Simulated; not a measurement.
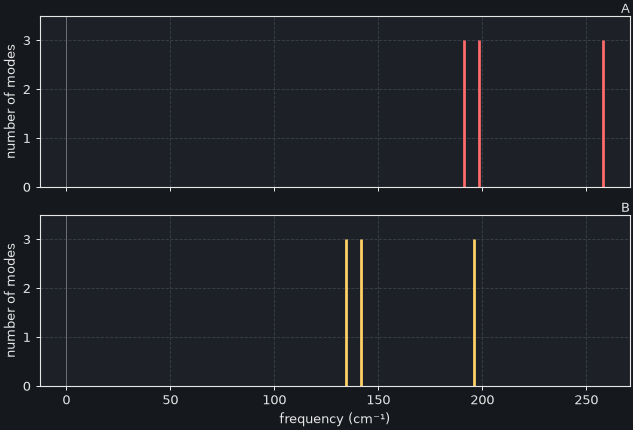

The figure compares two calculations of the zone-centre optical phonon frequencies (the three acoustic modes are left out). The first is for Cu₃Sn, space group Fm-3m (No. 225).

Cell as given: a = 4.281 Å, b = 4.281 Å, c = 4.281 Å, α = 60.00°, β = 60.00°, γ = 60.00°; 4 atoms.

Computed with an electronic-structure code: harmonic phonon frequencies at the zone centre with atoms at rest in the given cell, without the long-range term of polar modes, the three translations left out, imaginary frequencies are negative; plane waves with PAW datasets, Γ-centred k mesh. Level: PBE, no spin polarisation.

```tsv
setting	value
wave cutoff	420 eV
k mesh	12×12×12
occupations	Fermi–Dirac
smearing width	0.15 eV
pressure	7 GPa
phonon method	linear response
```

In the second, the cell is compressed by 13.1 % in volume, to 12.06 Å³/atom, with shape and atoms relaxed (pressure 35 GPa against 7).

**Which of A and B is the second calculation, and what did the change do?**

A. The highest mode rises from 196.2 to 258.1 cm⁻¹ (+32 %) and the lowest optical mode rises from 134.6 to 191.0 cm⁻¹ (+42 %). The shift of the highest mode amounts to a Grüneisen parameter of 1.96.

For both, limits of the calculation: metal sensitive to the k mesh.

Time and hardware: of two timed runs behind this (PBE phonon), the shorter took 2.9 min of wall time and the longer 3.1 min, on one thread of Arm Neoverse V1. Launch command: `dft run input.yaml --threads 1 --pin off --max-ram 3072MiB --backend cpu --events-out ev --progress --plain --runs-dir out`. The hosts were shared, so the times are rough. The program was a development build.
